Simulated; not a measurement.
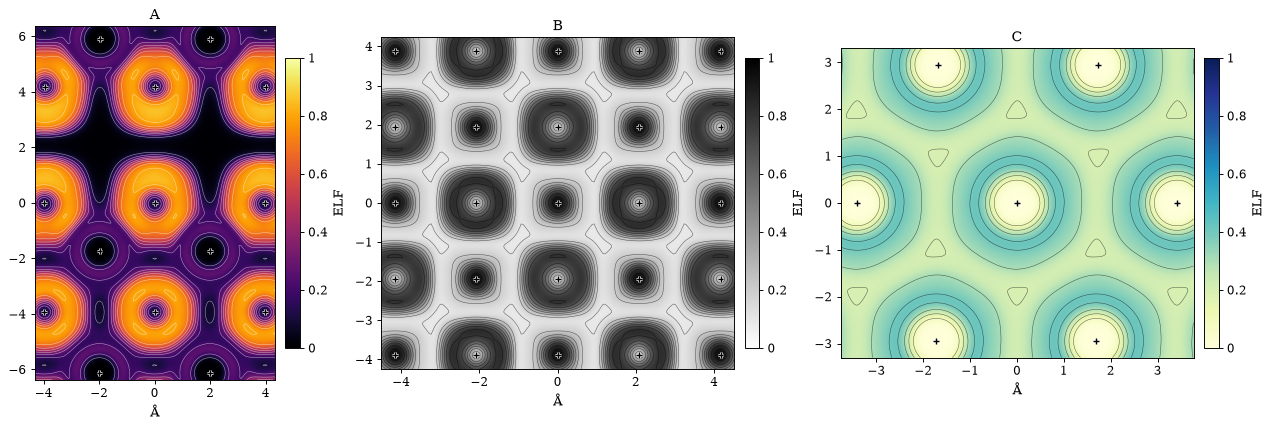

The electron localisation function of 3 systems, each on a plane through atoms (crosses mark nuclei in the plane).

Method: Kohn-Sham DFT of a periodic cell, PBEsol, built-in PAW.

System 1: Pb, the (001) plane of the calculation cell. Space group C2/m; a structure from a database of computed crystals, not necessarily the ambient phase; computed pressure about 5 GPa in this cell.

```
CELL_PARAMETERS angstrom
2.91695 -1.69999 -0.51904
2.91695 1.69999 -0.51904
-3.07193 0.00000 6.11359
ATOMIC_POSITIONS crystal
Pb 0.00002 0.00002 0.75001
Pb 0.99998 0.99998 0.24999
```

System 2: CuO, the (010) plane of the conventional cell. Space group P4/mmm; a structure from a database of computed crystals, not necessarily the ambient phase; computed pressure about −5 GPa in this cell.

```
CELL_PARAMETERS angstrom
4.16094 0.00000 0.00000
0.00000 4.16094 0.00000
0.00000 0.00000 3.88764
ATOMIC_POSITIONS crystal
Cu 0.50000 0.00000 0.50000
Cu 0.00000 0.50000 0.50000
Cu 0.00000 0.00000 0.00000
O 0.00000 0.00000 0.50000
O 0.50000 0.00000 0.00000
O 0.00000 0.50000 0.00000
```

System 3: In2Se3, the (101) plane of the standardised cell. Space group P-1; a structure from a database of computed crystals, not necessarily the ambient phase.

```yaml
crystal:
  lattice:
    - [-5.96151, -3.44403, 0.00000]
    - [1.98931, -3.44403, 0.00000]
    - [0.01644, 0.02833, 9.86408]
  atoms:
    - { symbol: In, position: [0.83315, 0.50102, 0.18963] }
    - { symbol: In, position: [0.33315, 0.00102, 0.18963] }
    - { symbol: In, position: [0.66583, 0.00000, 0.81037] }
    - { symbol: In, position: [0.16583, 0.50000, 0.81037] }
    - { symbol: Se, position: [0.83180, 0.49938, 0.67635] }
    - { symbol: Se, position: [0.33180, 0.99938, 0.67635] }
    - { symbol: Se, position: [0.66718, 0.00164, 0.32365] }
    - { symbol: Se, position: [0.16718, 0.50164, 0.32365] }
    - { symbol: Se, position: [0.99949, 0.00051, 0.00000] }
    - { symbol: Se, position: [0.49949, 0.50051, 0.00000] }
```

Match each panel to its system.

Panel A is system 3, In2Se3: the plane holds In and Se. In–Se (2.65 Å): the ELF is about 0.50 at the midpoint. Panel B is system 2, CuO: the plane holds Cu and O. Cu–O (1.94 Å): the ELF peaks at about 0.80 in the valence shell of O, 0.6 Å from its nucleus, and is about 0.20 at the midpoint; no shared electron pair shows on this line. Panel C is system 1, Pb: the plane holds Pb. Pb–Pb (3.42 Å): the ELF is about 0.20 at the midpoint (no shared electron pair shows on this line).

Wall time of the runs: PBEsol relaxation (6 atoms), 5.2 s on 2 threads of Arm Neoverse V2; PBEsol single point (5 atoms), 43 s on one thread of Intel Xeon at 2.3 GHz; PBEsol cell relaxation (2 atoms), 72 s on 2 threads of Arm Neoverse V1. Launch command of the longest: `dft run input.yaml --threads 2 --pin off --max-ram 5632MiB --backend cpu --events-out ev --progress --plain --runs-dir out`. Each time covers all that its run computed. The hosts were shared with other jobs. The program was a development build.
